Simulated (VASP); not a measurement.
**Geometry relaxation of Ti (part 2 of 3)**

The same run, continued: Ti (P6₃/mmc, 2 atoms in the cell); Kohn-Sham DFT of a periodic cell, RPBE, VASP PAW PBE potentials, recommended, no spin polarisation (VASP 6.6.1); cutoff 600 eV, 10×10×6 k-mesh, methfessel-paxton of 0.2 eV. The structure derives from an entry of the Crystallography Open Database.

Geometry of the input (Å; fractional positions):
```
2.9500  0.0000  0.0000
-1.4750  2.5548  0.0000
0.0000  0.0000  4.6800
Ti 0.6667  0.3333  0.7500
Ti 0.3333  0.6667  0.2500
```

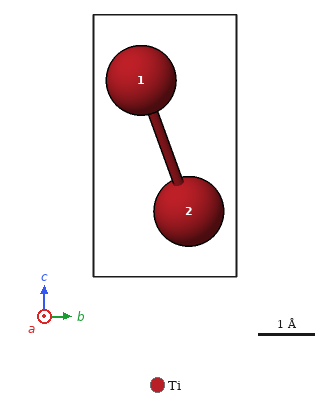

**Figure 1.** The structure as given in the input (ball-and-stick view of the cell of the calculation, along the a axis; atoms are numbered from 1 in the order of the input).

Parts of OUTCAR, continued:
```
 Routine SETGRP: Setting up the symmetry group for a
 hexagonal supercell.

 Subroutine GETGRP returns: Found 24 space group operations
 (whereof 12 operations were pure point group operations)
 out of a pool of 24 trial point group operations.

The static configuration has the point symmetry D_3d.
 The point group associated with its full space group is D_6h.

Analysis of symmetry for dynamics (positions and initial velocities):
=====================================================================
 Subroutine PRICEL returns:
 Original cell was already a primitive cell.

 Routine SETGRP: Setting up the symmetry group for a
 hexagonal supercell.

 Subroutine GETGRP returns: Found 24 space group operations
 (whereof 12 operations were pure point group operations)
 out of a pool of 24 trial point group operations.

The dynamic configuration has the point symmetry D_3d.
 The point group associated with its full space group is D_6h.

 Subroutine INISYM returns: Found 24 space group operations
 (whereof 12 operations are pure point group operations),
 and found     1 'primitive' translations

----------------------------------------------------------------------------------------

                                     Primitive cell

  volume of cell :      35.2712

  direct lattice vectors                    reciprocal lattice vectors
     2.950000000  0.000000000  0.000000000     0.338983051  0.195711956  0.000000000
    -1.475000000  2.554774941  0.000000000     0.000000000  0.391423911  0.000000000
     0.000000000  0.000000000  4.680000000     0.000000000  0.000000000  0.213675214

  length of vectors
     2.950000000  2.950000000  4.680000000     0.391423911  0.391423911  0.213675214

  position of ions in fractional coordinates (direct lattice)
     0.666666667  0.333333333  0.750000000
     0.333333333  0.666666667  0.250000000

  ion indices of the primitive-cell ions
   primitive index   ion index
                 1           1
                 2           2

----------------------------------------------------------------------------------------

 KPOINTS: Automatic mesh

Automatic generation of k-mesh.
 Grid dimensions read from file:
 generate k-points for:   10   10    6

 Generating k-lattice:

  Cartesian coordinates                     Fractional coordinates (reciprocal lattice)
     0.033898305  0.019571196  0.000000000     0.100000000  0.000000000  0.000000000
     0.000000000  0.039142391  0.000000000     0.000000000  0.100000000  0.000000000
     0.000000000  0.000000000  0.035612536     0.000000000  0.000000000  0.166666667

  Length of vectors
     0.039142391  0.039142391  0.035612536

  Shift w.r.t. Gamma in fractional coordinates (k-lattice)
     0.000000000  0.000000000  0.000000000

 Subroutine IBZKPT returns following result:
 ===========================================

 Found     56 irreducible k-points:

 Following reciprocal coordinates:
            Coordinates               Weight
  0.000000  0.000000  0.000000      1.000000
  0.100000  0.000000  0.000000      6.000000
  0.200000  0.000000  0.000000      6.000000
  0.300000  0.000000  0.000000      6.000000
  0.400000  0.000000  0.000000      6.000000
  0.500000  0.000000  0.000000      3.000000
  0.100000  0.100000  0.000000      6.000000
  0.200000  0.100000  0.000000     12.000000
  0.300000  0.100000  0.000000     12.000000
  0.400000  0.100000  0.000000     12.000000
  0.200000  0.200000  0.000000      6.000000
  0.300000  0.200000  0.000000     12.000000
  0.400000  0.200000  0.000000      6.000000
  0.300000  0.300000  0.000000      6.000000
  0.000000  0.000000  0.166667      2.000000
  0.100000  0.000000  0.166667     12.000000
  0.200000  0.000000  0.166667     12.000000
  0.300000  0.000000  0.166667     12.000000
  0.400000  0.000000  0.166667     12.000000
  0.500000  0.000000  0.166667      6.000000
  0.100000  0.100000  0.166667     12.000000
  0.200000  0.100000  0.166667     24.000000
  0.300000  0.100000  0.166667     24.000000
  0.400000  0.100000  0.166667     24.000000
 [... further k-points ...]
   k-points           NKPTS =     56   k-points in BZ     NKDIM =     56   number of bands    NBANDS=     16
   number of dos      NEDOS =    301   number of ions     NIONS =      2
   total plane-waves  NPLWV =  23040
   dimension x,y,z NGX =    24 NGY =   24 NGZ =   40
   dimension x,y,z NGXF=    48 NGYF=   48 NGZF=   80
   ions per type =               2
   NGX,Y,Z   is equivalent  to a cutoff of  13.53, 13.53, 14.21 a.u.
   NGXF,Y,Z  is equivalent  to a cutoff of  27.05, 27.05, 28.42 a.u.
 SYSTEM =  unknown system
   PREC   = accura    normal or accurate (medium, high low for compatibility)
   ISTART =      0    job   : 0-new  1-cont  2-samecut
   ICHARG =      2    charge: 1-file 2-atom 10-const
   ISPIN  =      1    spin polarized calculation?
   LNONCOLLINEAR =      F non collinear calculations
   LSORBIT =      F    spin-orbit coupling
   LASPH  =      T    aspherical Exc in radial PAW
   ENCUT  =  600.0 eV  44.10 Ry    6.64 a.u.   5.89  5.89  9.35*2*pi/ulx,y,z
   NELM   =    100;   NELMIN=  2; NELMDL= -5     # of ELM steps
   EDIFF  = 0.1E-05   stopping-criterion for ELM
   LREAL  =      F    real-space projection
   EDIFFG = -.1E-01   stopping-criterion for IOM
   NSW    =     60    number of steps for IOM
   IBRION =      2    ionic relax: 0-MD 1-quasi-New 2-CG
   NFREE  =      1    steps in history (QN), initial steepest desc. (CG)
   ISIF   =      3    stress and relaxation
   ISYM   =      2    0-nonsym 1-usesym 2-fastsym
   POTIM  = 0.5000    time-step for ionic-motion
   TEBEG  =    0.0;   TEEND  =   0.0 temperature during run
   PSTRESS=    0.0 pullay stress
   NELECT =      24.0000    total number of electrons
   NUPDOWN=      -1.0000    fix difference up-down
   EMIN   =  10.00;   EMAX   =-10.00  energy-range for DOS
   EFERMI =   0.00;   METHOD = LEGACY
   ISMEAR =     1;   SIGMA  =   0.20  broadening in eV -4-tet -1-fermi 0-gaus
   EFERMI_NEDOS =   21; number of points for ismear=-14 and -15
   IALGO  =     68    algorithm
   IMIX   =      4    mixing-type and parameters
     AMIX     =   0.40;   BMIX     =  1.00
     AMIX_MAG =   1.60;   BMIX_MAG =  1.00
  volume/ion in A,a.u.               =      17.64       119.01
  Fermi-wavevector in a.u.,A,eV,Ry     =   1.439920  2.721055 28.209912  2.073370
  Thomas-Fermi vector in A             =   2.558722
   LORBIT       =      0    0 simple, 1 ext, 2 COOP (PROOUT), +10 PAW based schemes
   GGA     = RP    functional components
   LHFCALC =     F    Hartree Fock is set to
   AEXX    =    0.0000 exact exchange contribution
   IVDW    =     0    specifies the selected vdW correction
   LEPSILON=     F    determine dielectric tensor
   LRPA    =     F    only Hartree local field effects (RPA)
 conjugate gradient relaxation of ions
 non-spin polarized calculation
 RMM-DIIS sequential band-by-band and
 Methfessel and Paxton  Order N= 1 SIGMA  =   0.20
  energy-cutoff  :      600.00
  volume of cell :       35.27
 maximum number of plane-waves:      1194
 NGX is ok and might be reduce to    24
   NGX = 11   NGY = 11   NGZ = 19

--------------------------------------- Ionic step        1  -------------------------------------------

 number of electron      23.9999997 magnetization

 Free energy of the ion-electron system (eV)
  ---------------------------------------------------
  ext. energy  EPLUGINS =         0.00000000
  ---------------------------------------------------
  free energy    TOTEN  =       -14.87349840 eV

  energy without entropy =      -14.87649160  energy(sigma->0) =      -14.87449613

------------------------ aborting loop because EDIFF is reached ----------------------------------------

  FORCE on cell =-STRESS in cart. coord.  units (eV):
  Direction    XX          YY          ZZ          XY          YZ          ZX
  --------------------------------------------------------------------------------------
  -------------------------------------------------------------------------------------
  Total        0.2965972      0.2965972      0.2000904      0.0000000     -0.0000000     -0.0000000
  in kB       13.4727783     13.4727783      9.0890061      0.0000000     -0.0000000     -0.0000000
  external PRESSURE =      12.0115209 kB  Pullay stress =       0.0000000 kB

 VOLUME and BASIS-vectors are now :
 -----------------------------------------------------------------------------
  energy-cutoff  :      600.00
  volume of cell :       35.27
      direct lattice vectors                 reciprocal lattice vectors
     2.950000000  0.000000000  0.000000000     0.338983051  0.195711956  0.000000000
    -1.475000000  2.554774941  0.000000000     0.000000000  0.391423911  0.000000000
     0.000000000  0.000000000  4.680000000     0.000000000  0.000000000  0.213675214

 POSITION                                       TOTAL-FORCE (eV/Angst)
 -----------------------------------------------------------------------------------
      1.47500      0.85159      3.51000         0.000000     -0.000000      0.000000
     -0.00000      1.70318      1.17000        -0.000000      0.000000      0.000000
 -----------------------------------------------------------------------------------
    total drift:                               -0.000000      0.000000     -0.000000

  FREE ENERGIE OF THE ION-ELECTRON SYSTEM (eV)
  ---------------------------------------------------
  free  energy   TOTEN  =       -14.8734984027 eV

  energy  without entropy=      -14.8764915979  energy(sigma->0) =      -14.87449613

--------------------------------------- Ionic step        2  -------------------------------------------

 number of electron      24.0000003 magnetization

------------------------ aborting loop because EDIFF is reached ----------------------------------------

  FORCE on cell =-STRESS in cart. coord.  units (eV):
  Direction    XX          YY          ZZ          XY          YZ          ZX
  --------------------------------------------------------------------------------------
  -------------------------------------------------------------------------------------
  Total       -0.1283660     -0.1283660     -0.1728610      0.0000000      0.0000000      0.0000000
  in kB       -5.7208026     -5.7208026     -7.7037832      0.0000000      0.0000000      0.0000000
  external PRESSURE =      -6.3817962 kB  Pullay stress =       0.0000000 kB

 VOLUME and BASIS-vectors are now :
 -----------------------------------------------------------------------------
  energy-cutoff  :      600.00
  volume of cell :       35.95
      direct lattice vectors                 reciprocal lattice vectors
     2.971105241  0.000000000 -0.000000000     0.336575085  0.194321716  0.000000000
    -1.485552620  2.573052616  0.000000000    -0.000000000  0.388643432  0.000000000
    -0.000000000 -0.000000000  4.702587771     0.000000000 -0.000000000  0.212648875

 POSITION                                       TOTAL-FORCE (eV/Angst)
 -----------------------------------------------------------------------------------
      1.48555      0.85768      3.52694         0.000000      0.000000     -0.000000
     -0.00000      1.71537      1.17565        -0.000000     -0.000000      0.000000
 -----------------------------------------------------------------------------------
    total drift:                               -0.000000      0.000000     -0.000000

  FREE ENERGIE OF THE ION-ELECTRON SYSTEM (eV)
  ---------------------------------------------------
  free  energy   TOTEN  =       -14.8747922335 eV

  energy  without entropy=      -14.8783377011  energy(sigma->0) =      -14.87597406

--------------------------------------- Ionic step        3  -------------------------------------------

 number of electron      24.0000001 magnetization

------------------------ aborting loop because EDIFF is reached ----------------------------------------

  FORCE on cell =-STRESS in cart. coord.  units (eV):
  Direction    XX          YY          ZZ          XY          YZ          ZX
  --------------------------------------------------------------------------------------
  -------------------------------------------------------------------------------------
  Total       -0.0016114     -0.0016114     -0.0623315      0.0000000      0.0000000     -0.0000000
  in kB       -0.0722746     -0.0722746     -2.7956398      0.0000000      0.0000000     -0.0000000
  external PRESSURE =      -0.9800630 kB  Pullay stress =       0.0000000 kB

 VOLUME and BASIS-vectors are now :
 -----------------------------------------------------------------------------
  energy-cutoff  :      600.00
  volume of cell :       35.72
      direct lattice vectors                 reciprocal lattice vectors
     2.964039725  0.000000000 -0.000000000     0.337377395  0.194784930  0.000000000
    -1.482019863  2.566933700  0.000000000    -0.000000000  0.389569859  0.000000000
    -0.000000000 -0.000000000  4.695025941     0.000000000 -0.000000000  0.212991368

 POSITION                                       TOTAL-FORCE (eV/Angst)
 -----------------------------------------------------------------------------------
      1.48202      0.85564      3.52127         0.000000     -0.000000     -0.000000
     -0.00000      1.71129      1.17376        -0.000000      0.000000      0.000000
 -----------------------------------------------------------------------------------
    total drift:                               -0.000000      0.000000     -0.000000

  FREE ENERGIE OF THE ION-ELECTRON SYSTEM (eV)
  ---------------------------------------------------
  free  energy   TOTEN  =       -14.8753160161 eV

  energy  without entropy=      -14.8786813994  energy(sigma->0) =      -14.87643781

--------------------------------------- Ionic step        4  -------------------------------------------

 number of electron      24.0000001 magnetization

------------------------ aborting loop because EDIFF is reached ----------------------------------------
```
